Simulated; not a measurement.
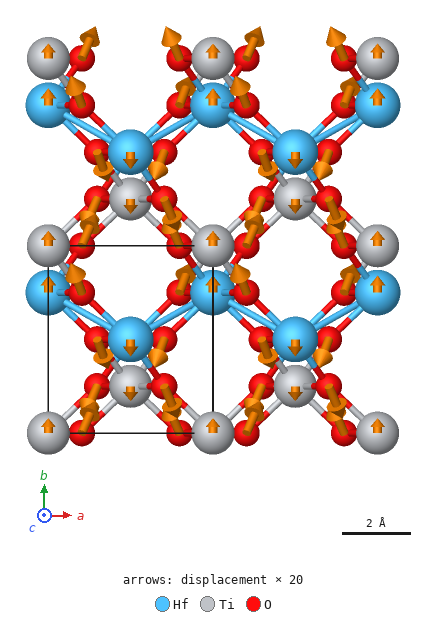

This is a relaxation of solid HfTiO4 (set up in P2/c). The starting structure is drawn; orange arrows show the displacements (the part carried along by the change of the cell is left out), magnified 20 times.

Style: ball-and-stick. Shown: the cell of the calculation, repeated 2 × 2 × 1 with one cell outlined, along the c axis.

Case: 2 of 4 Ti sites taken by Hf, cell and atoms relaxed.

Computed with DFT PBE+U, scalar-relativistic, plane waves, PAW.

Input
```yaml
crystal:
  lattice:
    - [-3.9187115358, -3.9187115358, 0.0]
    - [-3.9187115358, 3.9187115358, 0.0]
    - [1.9593557679, 1.9593557679, -5.1044275828]
  atoms:
    - { symbol: Hf, position: [0.5, 0.5, 0.0] }
    - { symbol: Ti, position: [0.0, 0.0, 0.0] }
    - { symbol: Hf, position: [0.0, 0.75, 0.5] }
    - { symbol: Ti, position: [0.5, 0.25, 0.5] }
    - { symbol: O, position: [0.7964893237, 0.75, 0.0929786474] }
    - { symbol: O, position: [0.2964893237, 0.25, 0.0929786474] }
    - { symbol: O, position: [0.2964893237, 0.5, 0.5929786474] }
    - { symbol: O, position: [0.7964893237, 0.0, 0.5929786474] }
    - { symbol: O, position: [0.2035106763, 0.75, 0.9070213526] }
    - { symbol: O, position: [0.7035106763, 0.25, 0.9070213526] }
    - { symbol: O, position: [0.7035106763, 0.5, 0.4070213526] }
    - { symbol: O, position: [0.2035106763, 0.0, 0.4070213526] }
basis:
  ecutwfc: 420
kpoints:
  mp_grid: { grid: [6, 4, 6] }
hamiltonian:
  xc: pbe
  hubbard: { sites: [{ species: Ti, l: d, u_eff: 4.0 }] }
scf:
  occupations: { method: gaussian, width: 0.02 }
output:
  forces: true
  stress: true
  eigenvalues: true
relax:
  adjacent_minimum: "off"
  f_tol: 0.015
  max_steps: 60
  cell: { stress_tol: 0.15 }
```

Command:
```bash
dft run input.yaml --threads 2 --pin off --max-ram 5120MiB --backend cpu --events-out ev --progress --plain --runs-dir out
```

> Which element moves most?

Oxygen: up to 0.063 Å, against 0.025 Å for hafnium.

> What happened in the run?

After 6 accepted moves (7 points after the start) the energy has fallen by 43.3 meV per atom. The largest force component goes from 1.9 to 0.015 eV/Å. Pressure: 2.47 GPa at the start and 0.03 GPa at the end. The SCF was repeated once at an unchanged geometry on a basis and grid sized afresh for the cell, which shifted the energy by 0.1 meV per atom at most. The largest moves relative to the cell, 0.063 Å, are those of O6, O8, O10 and O12. O10 goes along [1 −2 −1]. Largest moves by element: O 0.063 Å, Hf 0.025 Å, Ti 0.022 Å. The drawn cell changes as follows: a 5.542 → 5.533 Å (−0.2 %), b unchanged at 5.542 Å, c 5.808 → 5.830 Å (+0.4 %); the volume changes by +0.2 %. Near-neighbour distances that change, for instance: Ti2–O10 2.016 → 1.947 Å, Hf1–O5 2.016 → 2.078 Å, Hf1–O10 2.016 → 2.061 Å, Ti2–O5 2.016 → 1.972 Å. Bond angles that change, for instance: Hf1–O9–Hf3 103.6° → 101.3°, Ti2–O10–Ti4 103.6° → 105.8°, O6–Ti4–O12 76.4° → 74.2°. The space group stays P2/c (No. 13). The run took 120 s on 2 threads of Intel(R) Xeon(R) Platinum 8488C (Sapphire Rapids) (shared host), peak memory 1.3 GiB.
